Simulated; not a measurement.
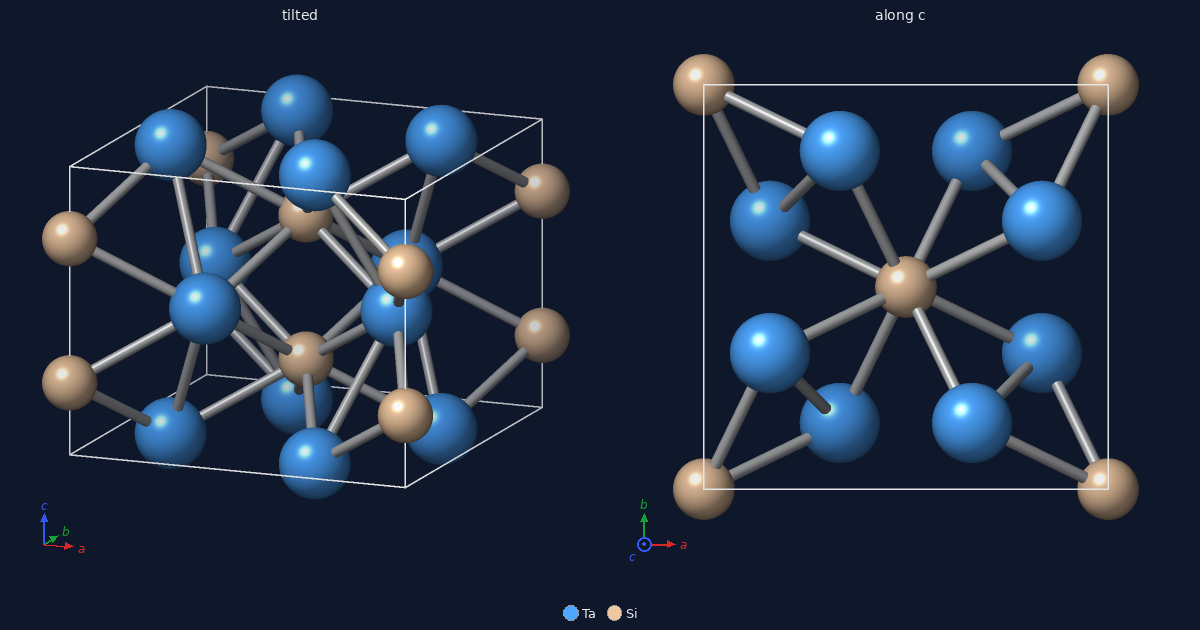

The image is a ball-and-stick drawing of a crystal, viewed slightly off an axis and along the c axis. The lines enclose the conventional unit cell; boundary atoms appear with their images.

The cell is given by a = 6.66 Å, b = 6.66 Å, c = 5.45 Å, α = 90.00°, β = 90.00°, γ = 90.00°.

Bonds are drawn for Si–Ta up to 3.58 Å, Ta–Ta up to 3.18 Å (cut-off distances).

The composition is Ta₂Si.

> State the lattice type.

Body-centred tetragonal.

> Identify the space group.

I4/mcm (No. 140), with Ta on 8h and Si on 4a.

Origin of the cell: a structure listed in the Materials Project. The cell was then strained or its atoms displaced on purpose. It was run through an electronic-structure code as a DFT input.

At this level of theory the run's own cell isn't at rest (stretched, at -33 GPa), so its distances can differ from those at equilibrium, the more so the softer the solid.

Run time: the r2SCAN single point behind this (6 atoms in its input) needed 28 s of wall time on 2 threads of virtual AMD Turin (Zen 5), with a peak memory of 1.1 GiB. The host was shared, and the program was a development build.
